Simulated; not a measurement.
The structure in question:

```
Pb S
1.0
    -2.96713   -2.96713    0.00000
     2.96713   -2.96713    0.00000
     0.00000    0.00000   14.86853
Pb S
4 4
Cartesian
  0.0000 -2.9671 2.9836
  0.0000 0.0000 5.9507
  0.0000 -2.9671 8.9178
  0.0000 0.0000 11.8850
  0.0000 0.0000 2.9836
  0.0000 -2.9671 5.9507
  0.0000 0.0000 8.9178
  0.0000 -2.9671 11.8850
```

### What crystal do these data define?

The solid is PbS. The cell comprises 4 formula units: 4 Pb, 4 S. Pb takes two kinds of site: two a cell with five S in a square pyramidal arrangement at 2.97 Å; two a cell with six S in an octahedral arrangement at 2.97 Å. S takes two kinds of site: two a cell with five Pb in a square pyramidal arrangement at 2.97 Å; two a cell with six Pb in an octahedral arrangement at 2.97 Å. The contacts within bonding distance build PbS layers parallel to (001).

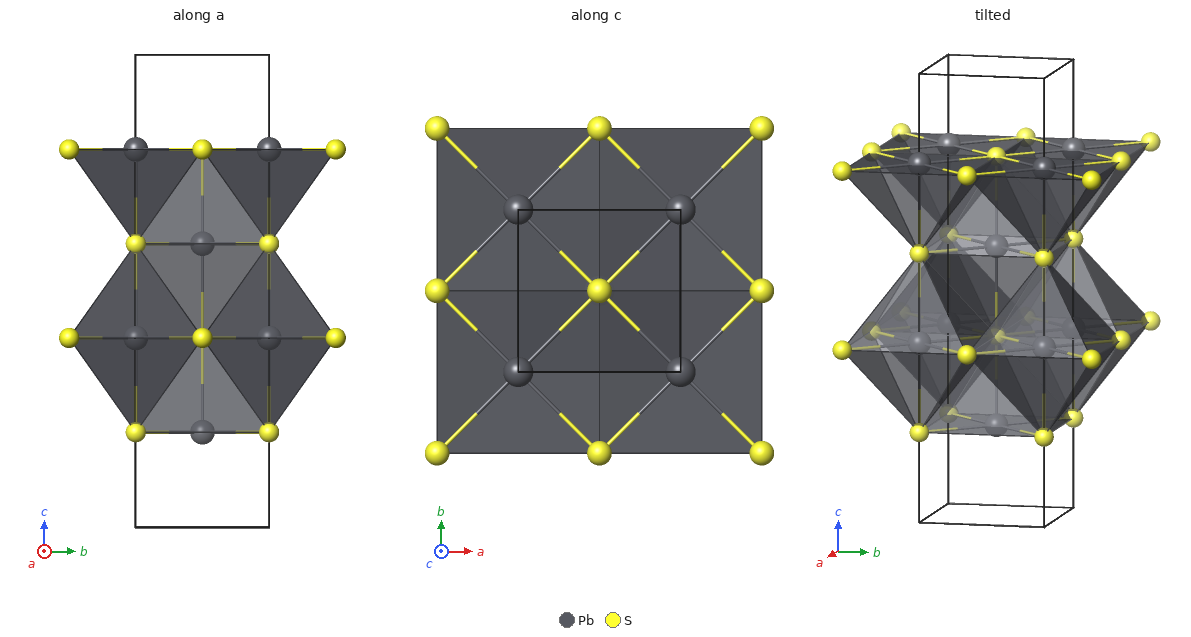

View along the a axis, along the c axis and slightly off an axis, drawn as a polyhedral model. Lines trace the edges of the simulation cell. A few atoms beyond the faces are included. Colours: lead dark grey, sulfur yellow.

The cell started as a structure as deposited in the Crystallography Open Database. The crystal was then opened or pressed together across a cut. An electronic-structure calculation with the program was run on it.

The PBE+D3(BJ) single point behind this (8 atoms in its input) took 11 s (wall time) on 2 threads of Intel Xeon at 2.8 GHz (Skylake/Cascade Lake), with a peak memory of 0.72 GiB. Command: `dft run input.yaml --threads 2 --pin off --max-ram 5120MiB --backend cpu --events-out ev --progress --plain --runs-dir out`. The host was shared with other jobs. The program was a development build.
